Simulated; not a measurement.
The input:

```yaml
crystal:
  lattice:
    - [-1.681, 1.681, 6.4915]
    - [1.681, -1.681, 6.4915]
    - [1.681, 1.681, -6.4915]
  atoms:
    - { symbol: Bi, position: [0.637, 0.637, 0.0] }
    - { symbol: Bi, position: [0.363, 0.363, 0.0] }
    - { symbol: Pd, position: [0.0, 0.0, 0.0] }
kpoints:
  mp_grid: { grid: [11, 11, 11] }
  band_path:
    path:
      - [0.0, 0.0, 0.0]
      - [0.0, 0.0, 0.5]
      - [-0.0335285914, 0.0335285914, 0.5]
      - [-0.2667642957, 0.2667642957, 0.2667642957]
      - [0.0, 0.0, 0.0]
      - [0.5, 0.5, -0.5]
      - [0.2667642957, 0.7332357043, -0.2667642957]
      - [0.0, 0.5, 0.0]
    npoints: 12
scf:
  occupations: { method: fermi_dirac, width: 0.05 }
hamiltonian:
  xc: pbesol
  pseudopotentials: { kind: all_electron, lapw: { basis_error: 0.002 } }
output:
  forces: true
  stress: true
  eigenvalues: true
```

System: PdBi₂, space group I4/mmm (No. 139), 3 atoms in the primitive cell.

Computed with an electronic-structure code: PBEsol, all-electron LAPW, no spin polarisation, no spin-orbit coupling, 11×11×11 k mesh, Fermi-Dirac smearing of 0.05 eV.

Predict the main features of the band structure. The path is Γ–X–Y–Σ–Γ–Z–Σ1–N.

A metal: 4 bands cross the Fermi level along this path. Bands cross the Fermi level on Γ–X, Σ–Γ, Γ–Z and Z–Σ1, and not on X–Y, Y–Σ and Σ1–N. At Y the nearest levels lie 1.11 eV below and 0.48 eV above the Fermi level.

Spin-orbit coupling is left out, which matters for Bi. Bands are joined in order of energy, so crossings between the computed points show as kinks or gaps. In reduced coordinates of the cell that was run, X is (0, 0, 0.5), Y is (−0.034, 0.034, 0.5), Σ is (−0.267, 0.267, 0.267), Z is (0.5, 0.5, −0.5), Σ1 is (0.267, 0.733, −0.267) and N is (0, 0.5, 0).

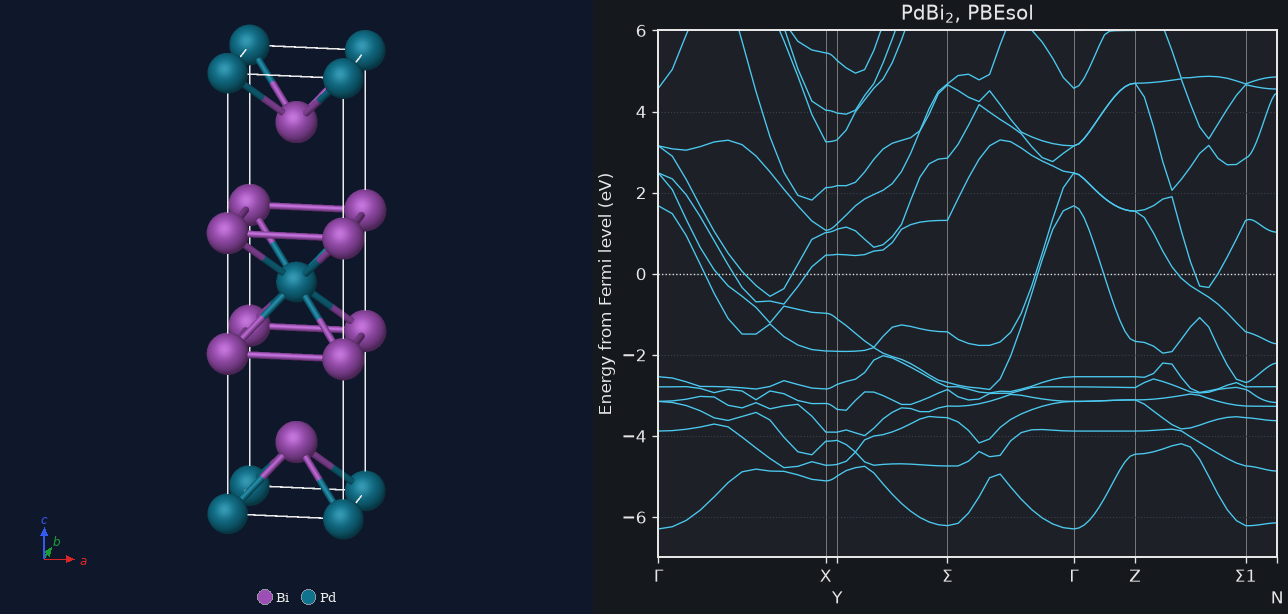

Band structure, beside the structure. Energies are counted from the Fermi level. The path runs straight from each named point to the next.

Run time: the PBEsol band structure behind this (3 atoms in its input) took 68 s of wall time on 2 threads of Arm Neoverse V1, with a peak memory of 0.89 GiB. Launch command: `dft run input.yaml --threads 2 --pin off --max-ram 8192MiB --backend cpu --events-out ev --progress --plain --runs-dir out`. The host was shared, so the time is rough. The program was a development build.
